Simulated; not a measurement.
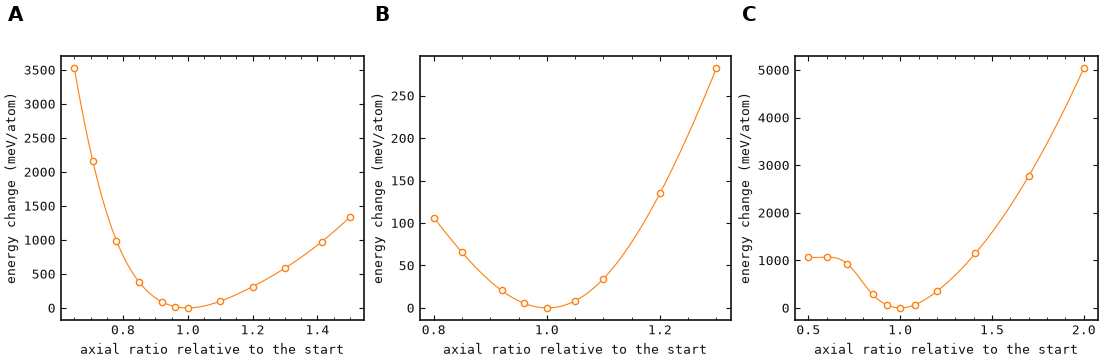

Each panel shows the energy change against relative axial ratio for one of these solids: HfN, Fm-3m (No. 225), 11.5 Å³/atom, path tetragonal; Rh, Fm-3m (No. 225), 13.8 Å³/atom, path trigonal; SnSe₂, P-3m1 (No. 164), 25.9 Å³/atom, path axial.

Calculation: deformation of a crystal at fixed volume, lengths along the axis scaled against those across it, fractional coordinates fixed, by plane-wave density functional theory with PAW datasets, free energies less that of the undisturbed cell, pressure positive in compression; scalar-relativistic. Level: PBEsol, no spin polarisation.

Which panel belongs to which solid?

Answer. A is HfN (energy change from 0 meV/atom to 3527 meV/atom); B is SnSe₂ (energy change from 0 meV/atom to 282 meV/atom); C is Rh (energy change from 0 meV/atom to 5040 meV/atom).

For HfN, limits of the calculation: atoms far too close at some points of the scan; no spin polarisation, a magnetic state may lie lower; reference crystal is not relaxed.

For Rh, limits of the calculation: reference crystal is not relaxed.

For SnSe₂, limits of the calculation: gap closes along the scan on a mesh chosen for the insulator; the atomic fractions, and in a volume scan the shape, are frozen while scaling, which makes layered, chain and framework solids too stiff.

Timing: 32 of the runs behind this (PBEsol single point) needed 2.5 to 23 s of wall time each (median 15 s), on one thread of various Arm Neoverse and Intel Xeon processors. Launch command: `dft run input.yaml --threads 1 --pin off --max-ram 2560MiB --backend cpu --events-out ev --progress --plain --runs-dir out`. The hosts were shared with other jobs. The program was a development build.
